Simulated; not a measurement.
Input file:

```
crystal:
  lattice:
    - [4.105182, 0.0, 0.0]
    - [0.0, 4.105182, 0.0]
    - [0.0, 0.0, 2.891313]
  atoms:
    - { symbol: Cu, position: [0.0, 0.0, 0.0] }
    - { symbol: Al, position: [0.0, 0.5, 0.5] }
    - { symbol: Al, position: [0.5, 0.0, 0.5] }
hamiltonian:
  xc: pbesol
  pseudopotentials: { kind: paw }
  dispersion: d3bjatm
kpoints:
  mp_grid: { grid: [7, 7, 9] }
scf:
  occupations: { method: fermi_dirac, width: 0.05 }
output:
  forces: true
  stress: true
  eigenvalues: true
  write_density: true
  write_potential: true
  elf: true
  volumetric_format: npy
relax:
  f_tol: 0.01
  max_steps: 40
  cell: { stress_tol: 0.05 }
```

Command:

```sh
dft run input.yaml --threads 2 --pin off --max-ram 5632MiB --backend cpu --events-out ev --progress --plain --runs-dir out
```

Below, planes, directions and counts refer to the conventional cell (a = 4.04 Å, b = 4.04 Å, c = 2.82 Å, α = 90.00°, β = 90.00°, γ = 90.00°).

The fields are those of the run's last geometry, not of the input's.

Space group P4/mmm; a cell that goes back to a database of computed crystals (as listed there, or changed since), not necessarily the ambient phase.

These are results of Kohn-Sham DFT of a periodic cell, PBEsol with D3(BJ)-ATM, built-in PAW, not measurements.

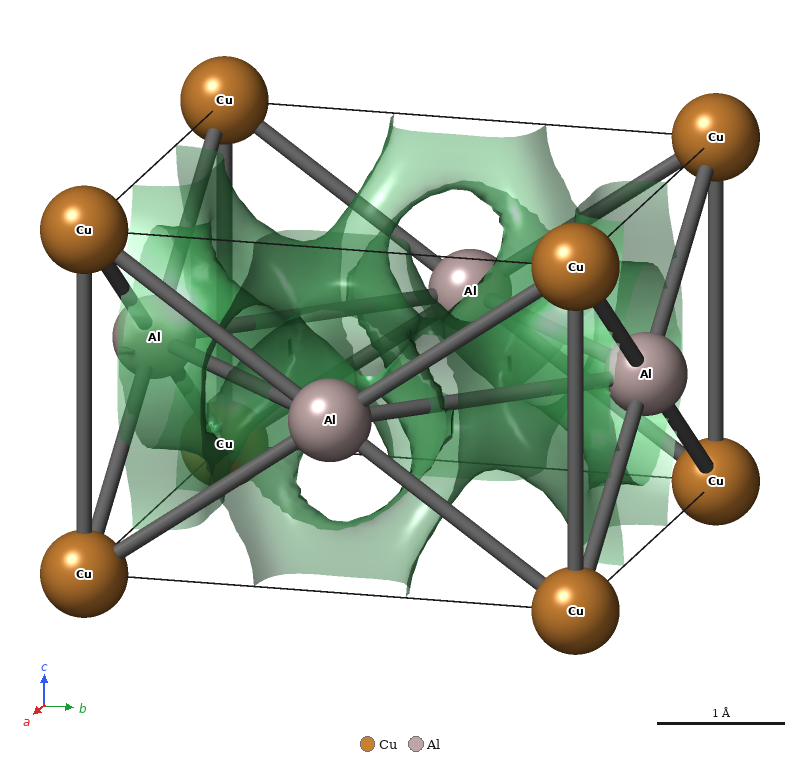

Al$_{2}$Cu. Isosurface of the electron localisation function at 0.55 (green), seen slightly off an axis. Core shells and regions of very low density are left out. Sticks mark near contacts.

Identify the bonds, lone pairs and shells in this picture.

Answer. At this value the surface marks out one network that runs through the whole crystal, counted in one cell of 3 atoms. Any copies at cell faces, edges or corners count once. Profiles from the grid: Al–Cu (2.46 Å): the ELF peaks at about 0.60 between the atoms. Al–Al (2.82 Å): the ELF peaks at about 0.65 between the atoms.

Metal or insulator at this level of theory?

Answer. It is gapless in this calculation (a metal or semimetal).

Run time: the run behind this (3 atoms in its input) took 18 s of wall time on 2 threads of Intel Xeon at 2.5 GHz (Skylake/Cascade Lake), with a peak memory of 0.39 GiB. The host was shared, so the time is rough. The program was a development build.
